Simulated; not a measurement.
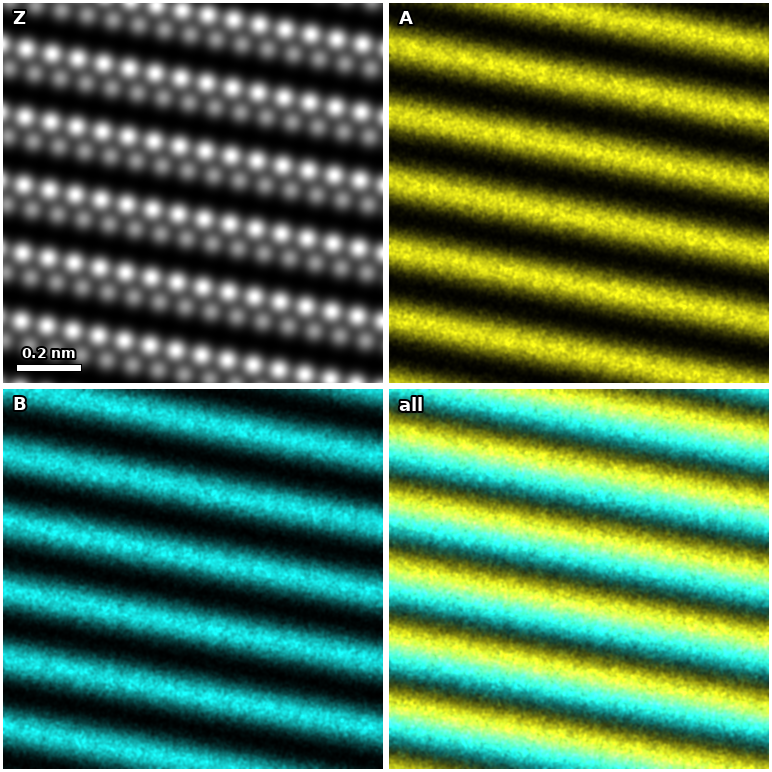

BN (R3m, No. 160) along [101]. Panel Z: Simulated incoherent Z contrast: every atom adds Z^1.6 spread by a probe of 0.55 Å full width; channelling and multiple scattering are left out. The other panels are simulated element maps (the number of atoms of one element along the beam, blurred by 0.9 Å, with counting noise; each on its own scale, no channelling); the last overlays them. Structure used: the input geometry of a calculation.

```
B N
1.0
     2.50224    0.00000    0.00000
    -1.25112    2.16701    0.00000
     0.00000    0.00000   10.11880
B N
3 3
Cartesian
  1.2511 0.7223 3.3696
  0.0000 1.4447 6.7425
  0.0000 0.0000 10.1155
  0.0000 0.0000 3.3672
  1.2511 0.7223 6.7401
  0.0000 1.4447 10.1130
```

Which element does each lettered map show?

Answer. A: N, B: B. The projected cell (0.83 × 2.15 Å, 100°) holds 2 columns: 1 of B and 1 of N. No column is shared by two of the mapped elements.

Cost: the PBE+D3(BJ) single point behind this (18 atoms in its input) took 2 s on 4 threads (processor not recorded). The command was `dft run input.yaml --threads 4 --pin off --max-ram 5120MiB --backend cpu --events-out ev --progress --plain --runs-dir out`. The program was a development build.
